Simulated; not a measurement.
System: AlGa3N4.

```
Al Ga N
1.0
     4.51143    0.00000    0.00000
     0.00000    4.51143    0.00000
     0.00000    0.00000    4.51143
Al Ga N
1 3 4
Cartesian
  0.0000 0.0000 0.0000
  2.2557 2.2557 0.0000
  2.2557 0.0000 2.2557
  0.0000 2.2557 2.2557
  3.4095 3.4095 1.1020
  3.4095 1.1020 3.4095
  1.1020 3.4095 3.4095
  1.1020 1.1020 1.1020
```

Space group P-43m; a structure from a database of computed crystals, not necessarily the ambient phase.

The calculation used an electronic-structure code, DFT PBE, scalar-relativistic, plane waves, PAW.

Predict the valence pseudo-density and electron localisation function between the atoms.

Answer. Al–N (1.91 Å): ρ is about 0.67 e/Å³ halfway; the ELF peaks at about 0.90 between the atoms: a shared but strongly polarised pair.
Ga–N (1.97 Å): ρ at the midpoint is about 0.71 e/Å³; the ELF peaks at about 0.85 in the valence shell of N, 0.7 Å from its nucleus, and is about 0.45 at the midpoint.

Metal or insulator at this level of theory?

Answer. It is gapped, with a Kohn–Sham gap of 2.1 eV on the k-point mesh, an upper bound to the gap of this method.

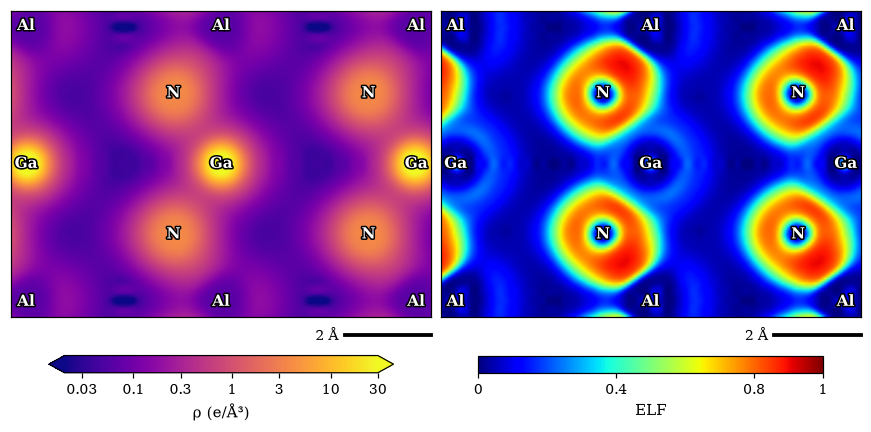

Computed valence pseudo-density and electron localisation function on the (011) plane of the conventional cell, in this order. 

The density is the valence pseudo-density of a PAW calculation; it isn't the true density close to the nuclei.

The PBE cell relaxation behind this (8 atoms in its input) took 32 s (wall time) on 2 threads of Intel Xeon at 2.7 GHz, with a peak memory of 0.41 GiB. The command was `dft run input.yaml --threads 2 --pin off --max-ram 5120MiB --backend cpu --events-out ev --progress --plain --runs-dir out`. The host was shared, and the program was a development build.
